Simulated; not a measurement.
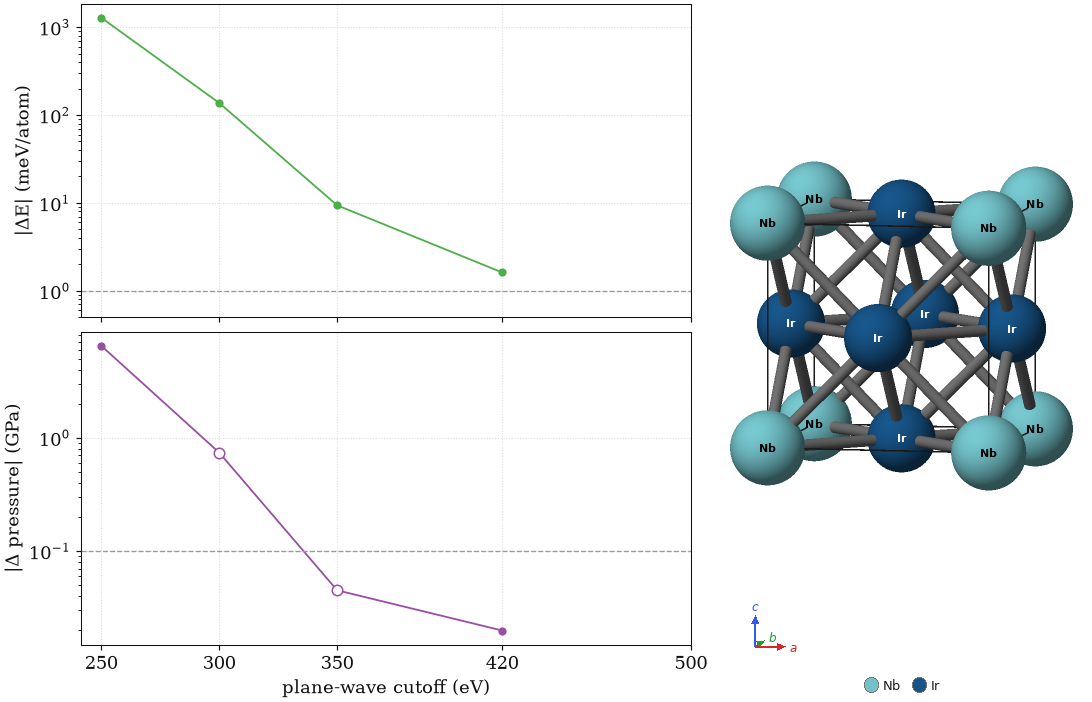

Beside the plot: the structure in its conventional cell.

Scan of the plane-wave cutoff (density cutoff scaled with it).
NbIr3 (Pm-3m, 4 atoms in the cell); the program, DFT PBEsol, scalar-relativistic, plane waves, PAW; 12×12×12 k-mesh, Gaussian smearing of 0.1 eV.
ΔE is the free energy less its value at the largest setting, 500 eV.
Dashed lines or grey bands mark the tolerance: 1 meV/atom and 0.1 GPa.
On logarithmic panels, open markers lie below the reference value and filled ones above.
The pressure holds the program's Pulay correction for the finite basis; without it, low cutoffs would be much further off.

> From which setting is the free energy converged to 1 meV/atom?

The free energy at the last setting but one, 420 eV, is still more than 1 meV/atom from the largest setting's value, so the scan doesn't show it converged. It is off by 1300 meV/atom at 250 eV, 9.4 meV/atom at 350 eV and 1.6 meV/atom at 420 eV (always above it). The smaller bases give higher energies, which fall towards the limit as the basis grows.

> How does the pressure behave (tolerance 0.1 GPa)?

The pressure is within 0.1 GPa of the largest setting's value from 350 eV on. It is off by 6.5 GPa at 250 eV and 0.74 GPa at 300 eV.

Timing: 5 timed runs behind this (PBEsol single point; inputs of 4 atoms) took 2.4 to 5.1 s of wall time each (median 2.9 s), on 2 threads (processor not recorded). The program was a development build.
